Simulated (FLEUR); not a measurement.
# CsPbCl3: 7 runs along one coordinate

System: CsPbCl3 (Pm-3m, 5 atoms in the cell).
Method: Kohn-Sham DFT of a periodic cell, PBEsol, all-electron, no spin polarisation (FLEUR MaX-R8.1 (later development tree)).

The 7 runs differ only in the geometry, by an even scaling of the cell at fixed fractional positions. The structure derives from an entry of the Crystallography Open Database.

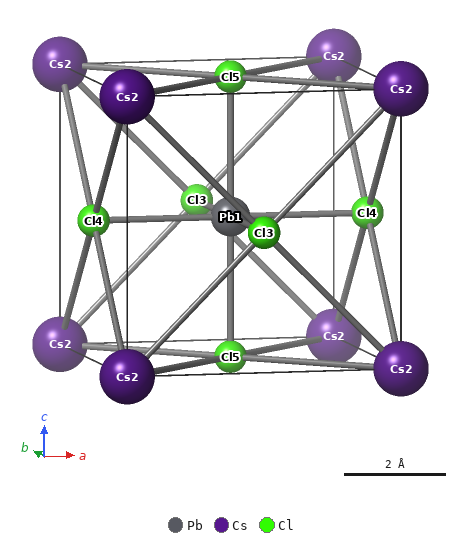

Figure 1. The structure of run 4 (ball-and-stick view of the cell of the calculation, seen slightly off an axis; atoms are numbered from 1 in the order of the input). An atom can appear more than once, as a periodic image.

## Input of run 4
```
<?xml version="1.0" encoding="UTF-8" standalone="no"?>
<fleurInput fleurInputVersion="0.39">
   <comment>
      CsPbCl3                                                                                             
   </comment>
   <calculationSetup>
      <cutoffs Kmax="4.8" Gmax="14.9" GmaxXC="14.9" numbands="0"/>
      <scfLoop itmax="60" minDistance="0.00001" maxIterBroyd="15" imix="Anderson" alpha="0.05" precondParam="0.0" spinf="2.0" sdNocoIR="T"/>
      <coreElectrons ctail="T" frcor="F" kcrel="0" coretail_lmax="0"/>
      <xcFunctional name="PBEs" relativisticCorrections="F"/>
      <magnetism jspins="1"/>
      <soc l_soc="F" theta="0.0" phi="0.0" spav="F"/>
      <expertModes spex="0" secvar="F"/>
      <geometryOptimization l_f="T" forcealpha="1.0" forcemix="BFGS" epsdisp="0.0005" epsforce="0.0002"/>
      <ldaU l_linMix="F" mixParam="0.05" spinf="1.0"/>
   </calculationSetup>
   <cell>
      <bzIntegration valenceElectrons="60.0" mode="hist" fermiSmearingEnergy="0.00183747">
         <kPointListSelection listName="default-1"/>
         <!-- k-points included here -->
         <xi:include xmlns:xi="http://www.w3.org/2001/XInclude" href="kpts.xml"> </xi:include>
      </bzIntegration>
      <!-- symmetry operations included here -->
      <xi:include xmlns:xi="http://www.w3.org/2001/XInclude" href="sym.xml"> </xi:include>
      <bulkLattice scale="1.0">
         <bravaisMatrix>
            <row-1>   10.5919149283829999     0.0000000000000000     0.0000000000000000</row-1>
            <row-2>    0.0000000000000000    10.5919149283829999     0.0000000000000000</row-2>
            <row-3>    0.0000000000000000     0.0000000000000000    10.5919149283829999</row-3>
         </bravaisMatrix>
      </bulkLattice>
   </cell>
   <atomSpecies>
      <species name="Lead (Pb)" element="Pb" atomicNumber="82">
         <mtSphere radius="2.66" gridPoints="879" logIncrement="0.015"/>
         <atomicCutoffs lmax="10" lnonsphr="10"/>
         <electronConfig flipSpins="F">
            <coreConfig>(1s1/2) (2s1/2) (2p1/2) (2p3/2) (3s1/2) (3p1/2) (3p3/2) (4s1/2) (3d3/2) (3d5/2) (4p1/2) (4p3/2) (4d3/2) (4d5/2) (4f5/2) (4f7/2) (5s1/2)</coreConfig>
            <valenceConfig>(5p1/2) (5p3/2) (6s1/2) (5d3/2) (5d5/2) (6p1/2) (6p3/2)</valenceConfig>
            <stateOccupation state="(6p1/2)" spinUp="0.333333" spinDown="0.333333"/>
            <stateOccupation state="(6p3/2)" spinUp="0.666667" spinDown="0.666667"/>
         </electronConfig>
         <energyParameters s="6" p="6" d="5" f="5"/>
         <lo type="SCLO" l="1" n="5" eDeriv="0"/>
         <lo type="SCLO" l="1" n="5" eDeriv="1"/>
         <lo type="SCLO" l="0" n="6" eDeriv="2"/>
         <lo type="SCLO" l="2" n="5" eDeriv="2"/>
         <lo type="SCLO" l="3" n="5" eDeriv="2"/>
      </species>
      <species name="Cesium (Cs)" element="Cs" atomicNumber="55">
         <mtSphere radius="2.66" gridPoints="879" logIncrement="0.015"/>
         <atomicCutoffs lmax="10" lnonsphr="10"/>
         <electronConfig flipSpins="F">
            <coreConfig>(1s1/2) (2s1/2) (2p1/2) (2p3/2) (3s1/2) (3p1/2) (3p3/2) (4s1/2) (3d3/2) (3d5/2) (4p1/2) (4p3/2)</coreConfig>
            <valenceConfig>(5s1/2) (4d3/2) (4d5/2) (5p1/2) (5p3/2) (6s1/2)</valenceConfig>
            <stateOccupation state="(6s1/2)" spinUp="0.500000" spinDown="0.500000"/>
         </electronConfig>
         <energyParameters s="6" p="5" d="4" f="4"/>
         <lo type="SCLO" l="0" n="5" eDeriv="0"/>
         <lo type="HELO" l="1" n="6" eDeriv="0"/>
         <lo type="HELO" l="1" n="6" eDeriv="1"/>
         <lo type="HELO" l="2" n="5" eDeriv="0"/>
         <lo type="HELO" l="2" n="5" eDeriv="1"/>
         <lo type="SCLO" l="3" n="4" eDeriv="2"/>
      </species>
      <species name="Chlorine (Cl)" element="Cl" atomicNumber="17">
         <mtSphere radius="2.04" gridPoints="695" logIncrement="0.017"/>
         <atomicCutoffs lmax="8" lnonsphr="8"/>
         <electronConfig flipSpins="F">
            <coreConfig>(1s1/2) (2s1/2) (2p1/2) (2p3/2)</coreConfig>
            <valenceConfig>(3s1/2) (3p1/2) (3p3/2)</valenceConfig>
            <stateOccupation state="(3p1/2)" spinUp="0.833333" spinDown="0.833333"/>
            <stateOccupation state="(3p3/2)" spinUp="1.666667" spinDown="1.666667"/>
         </electronConfig>
         <energyParameters s="3" p="3" d="3" f="4"/>
         <lo type="SCLO" l="0" n="3" eDeriv="2"/>
         <lo type="SCLO" l="1" n="3" eDeriv="2"/>
         <lo type="SCLO" l="2" n="3" eDeriv="2"/>
         <lo type="SCLO" l="3" n="4" eDeriv="2"/>
      </species>
   </atomSpecies>
   <atomGroups>
      <atomGroup species="Lead (Pb)">
         <relPos label="                   1">1.000/2.000 1.000/2.000 1.000/2.000</relPos>
         <force calculate="T" relaxXYZ="TTT"/>
      </atomGroup>
      <atomGroup species="Cesium (Cs)">
         <relPos label="                   2">.0000000000 .0000000000 .0000000000</relPos>
         <force calculate="T" relaxXYZ="TTT"/>
      </atomGroup>
      <atomGroup species="Chlorine (Cl)">
         <relPos label="                   3">1.000/2.000 .0000000000 1.000/2.000</relPos>
         <relPos label="                   4">.0000000000 1.000/2.000 1.000/2.000</relPos>
         <relPos label="                   5">1.000/2.000 1.000/2.000 .0000000000</relPos>
         <force calculate="T" relaxXYZ="TTT"/>
      </atomGroup>
   </atomGroups>
   <output dos="F" band="F" slice="F">
      <checks vchk="F" cdinf="F"/>
      <bandDOS minEnergy="-.5*Htr" maxEnergy="0.5*Htr" sigma="0.015" storeEVData="T"/>
      <vacuumDOS vacdos="F" integ="F" star="F" nstars="0" locx1="0.0" locy1="0.0" locx2="0.0" locy2="0.0" nstm="0" tworkf="0.0"/>
      <unfoldingBand unfoldBand="F" supercellX="1" supercellY="1" supercellZ="1"/>
      <plotting iplot="0" polar="F">
         <plot TwoD="T" vec1="  1.0  0.0  0.0" vec2="  0.0  1.0  0.0" vec3="  0.0  0.0  1.0" zero="  0.0  0.0  0.0" file="plot"/>
      </plotting>
      <chargeDensitySlicing numkpt="0" minEigenval="0.0" maxEigenval="0.0" nnne="0" pallst="F"/>
      <specialOutput eonly="F"/>
      <moessbauerParams electricFieldGradient="T" isomerShift="T" coreHyperfine="T" valenceHyperfine="T"/>
      <magneticCircularDichroism mcd="F" energyLo="-10.0" energyUp="0.0"/>
   </output>
  <!-- We include the file relax.xml here to enable relaxations (see documentation) -->
  <xi:include xmlns:xi="http://www.w3.org/2001/XInclude" href="relax.xml"> <xi:fallback/> </xi:include>
</fleurInput>
```

Command:
```bash
inpgen -f crystal.txt -profile fastHighL; mpirun -n 4 fleur_MPI -pe_per_kpt 1
```

Run 3 has the same physical settings and fractional positions; its lattice vectors (Å) are:
```
   5.567381    0.000000    0.000000
   0.000000    5.567381    0.000000
   0.000000    0.000000    5.567381
```

## Results, with one run withheld

```csv
run,volume per atom (Å³),"free energy per atom, from the lowest run given (meV)",gap on the mesh (eV)
1,33.104,13.45,2.71
2,33.809,6.24,2.76
3,34.513,?,?
4,35.217,0.00,2.86
5,35.922,0.40,2.90
6,36.626,2.82,2.94
7,37.330,7.03,2.98
```

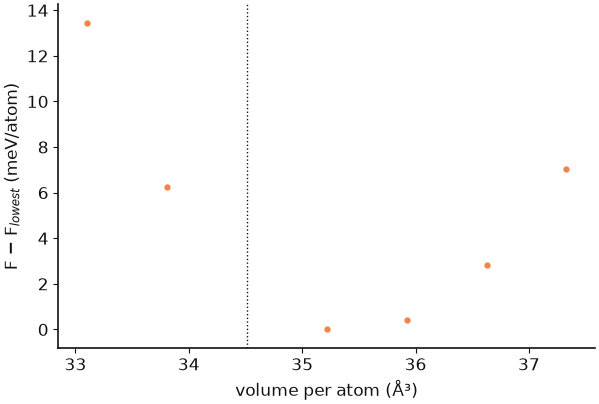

Figure 2. Free energy per atom of the runs given; the dotted line marks run 3.

What should run 3 give?

A cubic polynomial in V^(−2/3) (the Birch–Murnaghan form), fitted to the 6 runs given, misses them by under 0.01 meV per atom. With x = V^(−2/3) − 0.09296 Å⁻², it reads F = −0.051669 + 388.46 x + 7.2329e+05 x² + 2.4872e+06 x³ (meV per atom). At run 3 it gives 1.86 meV per atom, and the run itself gives 1.85. The fit has its minimum at 35.436 Å³ per atom, where V d²F/dV² gives 24.9 GPa: the bulk modulus at this level, since symmetry fixes the shape and the positions. The gap on the mesh goes, without turning, from 2.71 eV in run 1 to 2.98 eV in run 7; run 3 has 2.81 eV. These are gaps of this functional on this mesh, which can miss the band edges; they aren't the measured gap.

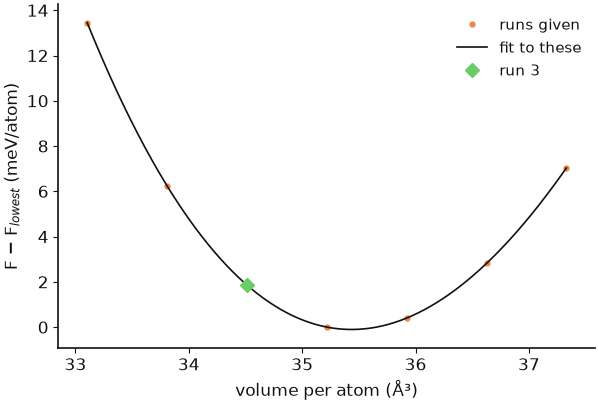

Figure 3. The fit and the withheld run.

## Output (run 3)
```
Welcome to FLEUR        (www.flapw.de)
      MaX-Release 8.1          (www.max-centre.eu)

 ========== k-point set info ==========
 Selected k-point list: default-1
 k-point list type: mesh
 5 x 5 x 5
 Number of k points: 10

 ------------Calculation Setup---------------------------
 Number of MPI-tasks      :            4
 Number of PE/node        :            4
 Number of OMP-threads    :            1
 Using exactly            1  PE per kpt
 Using exactly            1  PE per kpt
 Using exactly            1  PE per kpt
 Using exactly            1  PE per kpt
 k-points in parallel     :            4
 pe's per k-point         :            1
 No of k-point loops      :            2
 Info/Warning             : your k-point parallelism is not fully load-balanced
 Eigenvalue solver        :       lapack
 Number of basis functions:         2398
 Approximate size of matrices (H+S) per k-point:         0.086 GB
 --------------------------------------------------------

 Iteration:     1   Distance:       6.58187770 me/bohr^3

 Iteration:     2   Distance:       5.99909713 me/bohr^3

 Iteration:     3   Distance:       2.91617394 me/bohr^3

 Iteration:     4   Distance:       1.48406709 me/bohr^3

 Iteration:     5   Distance:       0.61369273 me/bohr^3

 Iteration:     6   Distance:       0.19728269 me/bohr^3

 Iteration:     7   Distance:       0.15081834 me/bohr^3

 Iteration:     8   Distance:       0.02000263 me/bohr^3

 Iteration:     9   Distance:       0.00615040 me/bohr^3

 Iteration:    10   Distance:       0.00271450 me/bohr^3

 Iteration:    11   Distance:       0.00149340 me/bohr^3

 Iteration:    12   Distance:       0.00035376 me/bohr^3

 Iteration:    13   Distance:       0.00014392 me/bohr^3

 Iteration:    14   Distance:       0.00001217 me/bohr^3

 Iteration:    15   Distance:       0.00001362 me/bohr^3

 Iteration:    16   Distance:       0.00001231 me/bohr^3

 Iteration:    17   Distance:       0.00000536 me/bohr^3

 ********************************************************************
 Run finished successfully
 Stop message:
   all done
 ********************************************************************
```

Notes: Spin–orbit coupling is left out, which matters for Pb.

Wall times with 5 atoms in the input: PBEsol equation of state (6 runs), 4.5 to 5.6 min each; PBEsol single point, 6.9 min. They ran on 4 MPI ranks of AMD EPYC 7R43 (Zen 3). Each time covers all that its run computed. The hosts were shared with other jobs.
